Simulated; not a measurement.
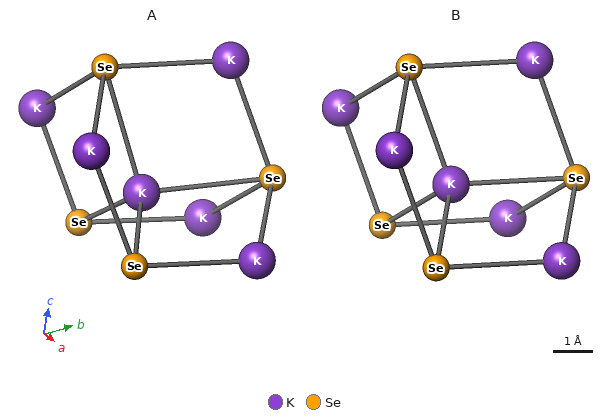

Two geometries of a defect cell of composition K15Se8 (cell charge −1), drawn at one scale. One is the start of a relaxation, the other its converged end. A ball-and-stick model of the atoms within 5.0 Å of the atom that moves most (axes of the cell of the calculation (origin shifted)), seen slightly off an axis.

Computed with an electronic-structure code, DFT PBE, scalar-relativistic, plane waves, PAW. Settings: plane-wave cutoff 420 eV; k-point mesh 4 × 4 × 4; occupations gaussian; smearing width 0.05 eV; no spin polarisation; atoms relaxed in a fixed cell; force threshold 0.02 eV/Å; at most 50 steps.

**Which geometry has the lower energy?**

Structure A is the relaxed one. Case: K vacancy, atoms relaxed. The largest moves, 0.25 Å, are those of K atoms. By element the largest moves are K 0.25 Å, Se 0.12 Å. The lattice vectors keep their values. Some distances before and after: K–Se 3.354 → 3.509 Å, K–Se 3.354 → 3.261 Å, K–Se 3.354 → 3.295 Å, K–Se 3.354 → 3.371 Å. Among the angles between lasting bonds that change: Se–K–Se 109.5° → 120.6°, Se–K–Se 109.5° → 103.0°. The energy falls by 0.362 eV per cell of the calculation in 3 geometry steps. Largest force component: 0.37 eV/Å at the start, 0.0096 eV/Å at the end. Cost: 2.6 min on 4 threads of Intel(R) Xeon(R) Platinum 8259CL CPU @ 2.50GHz (Skylake/Cascade Lake), with other jobs on the host, peak memory 3.2 GiB.

Limits of the set-up: the cell is charged, on a uniform background, and energies carry no finite-size correction.
